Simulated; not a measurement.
**ScRu: one change and its effect**

System: ScRu (Pm-3m, 2 atoms in the cell).
Method of run 1: DFT with PBE, PAW plane waves, no spin polarisation.

The structure derives from an entry of the Crystallography Open Database. Text and figures count atoms from 1; the logs count them from 0 in places.

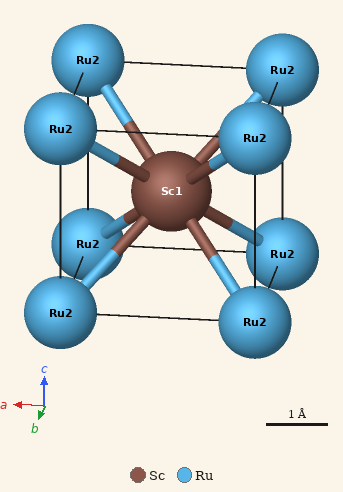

The structure as given in the input (ball-and-stick view of the cell of the calculation, seen at an oblique angle; atoms are numbered from 1 in the order of the input).

### Input, run 1
```yaml
crystal:
  lattice:
    - [3.226171, 0.0, 0.0]
    - [0.0, 3.226171, 0.0]
    - [0.0, 0.0, 3.226171]
  atoms:
    - { symbol: Sc, position: [0.5, 0.5, 0.5] }
    - { symbol: Ru, position: [0.0, 0.0, 0.0] }
  symmetry: { tolerance: 0.0003 }
kpoints:
  mp_grid: { grid: [6, 6, 6], shift: [0, 0, 0] }
magnetization:
  spin_polarized: false
scf:
  occupations: { method: fermi_dirac }
hamiltonian:
  pseudopotentials: { kind: paw }
  xc: pbe
basis:
  ecutwfc: 420
output:
  forces: true
  stress: true
  eigenvalues: true
```

Command:
```bash
dft run input.yaml --threads 1 --pin off --max-ram 2560MiB --backend cpu --events-out ev --progress --plain --runs-dir out
```

Hardware: 1 thread of Intel Xeon (Granite Rapids), 96 GiB of memory available, shared host.

### Output, shortened to warnings, some set-up lines, iterations and results (run 1)
```
Basis set: ecut = 420 eV, 691 PW (Γ), exchange–correlation on 48×48×48 points (8 copies of the dense FFT grid, shifted against one another)
Symmetry: 48 space group operations
k-points: 20 of 216
Initial density: superposition of atomic densities (neutral atoms: chi_scale 0, normalization atom), corrected by the library's trained network
[...]
SCF iter   1: F=—  HF=-8015.621880 eV  |F-HF|=—  |Δ(HF+E_count)|=         —  Δρ=2.72e-3  dr2=9.81e-4  ethr=1.77e-3  ⟨swp⟩=4.6  Hψ=1432  notcnv=0
SCF iter   2: F=—  HF=-8015.622263 eV  |F-HF|=—  |Δ(HF+E_count)|=   3.83e-4  Δρ=1.73e-3  dr2=9.27e-4  ethr=3.63e-6  ⟨swp⟩=2.0  Hψ=755  notcnv=0
SCF iter   3: F=—  HF=-8015.622186 eV  |F-HF|=—  |Δ(HF+E_count)|=   7.62e-5  Δρ=4.03e-4  dr2=4.50e-5  ethr=3.43e-6  ⟨swp⟩=1.6  Hψ=373  notcnv=0
SCF iter   4: F=—  HF=-8015.622182 eV  |F-HF|=—  |Δ(HF+E_count)|=   4.90e-6  Δρ=1.30e-4  dr2=5.85e-6  ethr=1.67e-7  ⟨swp⟩=1.3  Hψ=367  notcnv=0
SCF iter   5: F=—  HF=-8015.622181 eV  |F-HF|=—  |Δ(HF+E_count)|=   6.91e-7  Δρ=2.72e-5  dr2=2.98e-7  ethr=2.17e-8  ⟨swp⟩=2.5  Hψ=523  notcnv=0
SCF iter   6: F=-8015.622181 eV  HF=-8015.622181 eV  |F-HF|=1.49e-9  |Δ(HF+E_count)|=   4.58e-8  Δρ=2.13e-6  dr2=1.84e-9  ethr=3.70e-10  ⟨swp⟩=4.3  Hψ=1236  notcnv=0
SCF 1 converged in 6 iterations: F = -8015.622181 eV  dr2 = 1.84e-9
SCF converged after 6 iterations
Free energy (F): -8015.622181 eV
Harris-Foulkes:  -8015.622181 eV  (|F-HF|=1.49e-9)
Internal energy: -8015.578642 eV  (E = F + TS)
E sigma→0 (E₀):  -8015.600411 eV
Entropy (-TS):   -0.043539 eV (-21.769 meV/atom)
Fermi energy:    15.736459 eV
--- Per-component energies (eV) ---
  E_band       = -244.879518
  E_kinetic    = 779.893203
  E_local      = -2241.807566  (includes V_loc(G=0)·N_el)
  E_nonlocal   = 427.053277
  E_hartree    = 749.530733
  E_xc         = -295.963616
  E_vxc        = -369.763721  (∫ρ·V_xc dr)
  E_paw        = -4417.163842  (= ΣΔE_a)
  E_vpaw       = -339.314253  (= ΣTr[D̂ρ^β])
  E_aug_tail   = -0.000177  (compensation charges beyond the density's cutoff)
  E_ewald      = -3017.120653
  E_smearing   = -0.043539  (= −TS)
  E_closure    = -0.000000  (closes the sum)
  Σ components = -8015.622181   (vs F -8015.622181, Δ=0.00e0)
--- Forces (eV/Å), atoms counted from 1 ---
  atom   1  Sc     0.00000000    -0.00000000     0.00000000
  atom   2  Ru     0.00000000     0.00000000     0.00000000
  max |Σ_I F_I| component: 4.94e-29 eV/Å
--- Stress (GPa, compression-positive) ---
       -1.928066       0.000000       0.000000
        0.000000      -1.928066       0.000000
        0.000000       0.000000      -1.928066
  P = ⅓ Tr σ = -1.9281 GPa (-19.281 kbar)
```

The input of run 2 differs as follows (lines with − go, lines with + come):
```diff
-  occupations: { method: fermi_dirac }
+  occupations: { method: tetrahedron }
```

Predict how the results change.

The energy of run 2 (smearing taken to zero) is 7.5 meV per atom higher, which measures how much it depends on this numerical setting. The pressure goes from −1.93 to −2.43 GPa. The SCF takes 7 iterations against 6.

### Output, shortened to warnings, some set-up lines, iterations and results (run 2)
```
Warning: output.forces, output.stress, relax.cell or npt_langevin: where a Kohn–Sham band that disperses or a degenerate level is filled in part under the method tetrahedron, the forces or the stress that this run publishes need not agree with its energy (scf.occupations.method in the input reference, under Limitations); prefer a smearing scheme for the forces or the stress
Basis set: ecut = 420 eV, 691 PW (Γ), exchange–correlation on 48×48×48 points (8 copies of the dense FFT grid, shifted against one another)
Symmetry: 48 space group operations
k-points: 20 of 216
Initial density: superposition of atomic densities (neutral atoms: chi_scale 0, normalization atom), corrected by the library's trained network
[...]
SCF iter   1: F=—  HF=-8015.584421 eV  |F-HF|=—  |Δ(HF+E_count)|=         —  Δρ=2.55e-3  dr2=2.83e-3  ethr=1.77e-3  ⟨swp⟩=4.6  Hψ=1449  notcnv=0
SCF iter   2: F=—  HF=-8015.585750 eV  |F-HF|=—  |Δ(HF+E_count)|=   1.33e-3  Δρ=1.32e-3  dr2=4.98e-4  ethr=1.05e-5  ⟨swp⟩=2.2  Hψ=821  notcnv=0
SCF iter   3: F=—  HF=-8015.585015 eV  |F-HF|=—  |Δ(HF+E_count)|=   7.36e-4  Δρ=1.25e-3  dr2=8.47e-4  ethr=1.84e-6  ⟨swp⟩=2.2  Hψ=596  notcnv=0
SCF iter   4: F=—  HF=-8015.585510 eV  |F-HF|=—  |Δ(HF+E_count)|=   4.95e-4  Δρ=2.30e-4  dr2=1.62e-5  ethr=1.84e-6  ⟨swp⟩=2.0  Hψ=522  notcnv=0
SCF iter   5: F=—  HF=-8015.585457 eV  |F-HF|=—  |Δ(HF+E_count)|=   5.25e-5  Δρ=3.44e-5  dr2=2.44e-7  ethr=5.99e-8  ⟨swp⟩=2.3  Hψ=713  notcnv=0
SCF iter   6: F=—  HF=-8015.585459 eV  |F-HF|=—  |Δ(HF+E_count)|=   1.79e-6  Δρ=2.26e-5  dr2=2.35e-7  ethr=3.70e-10  ⟨swp⟩=4.0  Hψ=1147  notcnv=0
SCF iter   7: F=-8015.585449 eV  HF=-8015.585449 eV  |F-HF|=1.33e-9  |Δ(HF+E_count)|=   9.45e-6  Δρ=3.81e-6  dr2=1.88e-9  ethr=3.70e-10  ⟨swp⟩=3.0  Hψ=1336  notcnv=0
SCF 1 converged in 7 iterations: F = -8015.585449 eV  dr2 = 1.88e-9
SCF converged after 7 iterations
Stability not checked: this state was not tested for a lower state beside it, because cold or Methfessel-Paxton smearing, or corrected tetrahedra, fill the levels in a way that the test cannot read (fill_not_monotonic; see scf.lower_state_search)
Free energy (F): -8015.585449 eV
Harris-Foulkes:  -8015.585449 eV  (|F-HF|=1.33e-9)
Internal energy: -8015.583881 eV  (E = F + TS)
E sigma→0 (E₀):  -8015.585449 eV
Entropy (-TS):   -0.001568 eV (-0.784 meV/atom)
Fermi energy:    15.719134 eV
--- Per-component energies (eV) ---
  E_band       = -244.281372
  E_kinetic    = 780.170995
  E_local      = -2242.824022  (includes V_loc(G=0)·N_el)
  E_nonlocal   = 427.238672
  E_hartree    = 750.202237
  E_xc         = -295.991597
  E_vxc        = -369.800329  (∫ρ·V_xc dr)
  E_paw        = -4417.259336  (= ΣΔE_a)
  E_vpaw       = -339.469504  (= ΣTr[D̂ρ^β])
  E_aug_tail   = -0.000177  (compensation charges beyond the density's cutoff)
  E_ewald      = -3017.120653
  E_smearing   = -0.001568  (= −TS)
  E_closure    = -0.000000  (closes the sum)
  Σ components = -8015.585449   (vs F -8015.585449, Δ=0.00e0)
--- Forces (eV/Å), atoms counted from 1 ---
  atom   1  Sc     0.00000000    -0.00000000    -0.00000000
  atom   2  Ru     0.00000000     0.00000000     0.00000000
  max |Σ_I F_I| component: 2.63e-29 eV/Å
--- Stress (GPa, compression-positive) ---
       -2.433333       0.000000       0.000000
        0.000000      -2.433333       0.000000
        0.000000       0.000000      -2.433333
  P = ⅓ Tr σ = -2.4333 GPa (-24.333 kbar)
```

### The two runs side by side

| quantity | run 1 | run 2 |
| --- | --- | --- |
| outcome | converged | converged |
| free energy per atom (eV) | −4007.8111 | −4007.7927 |
| energy per atom, smearing taken to zero (eV) | −4007.8002 | −4007.7927 |
| pressure (GPa) | −1.93 | −2.43 |
| largest force (eV/Å) | 0.000 | 0.000 |
| SCF iterations | 6 | 7 |
| irreducible k-points | 20 | 20 |
| plane waves at Γ | 691 | 691 |
| wall time (shared host) | 0.58 s | 0.74 s |

For run 2: Warnings: forces and stress from tetrahedron occupations may miss the slope of the energy.
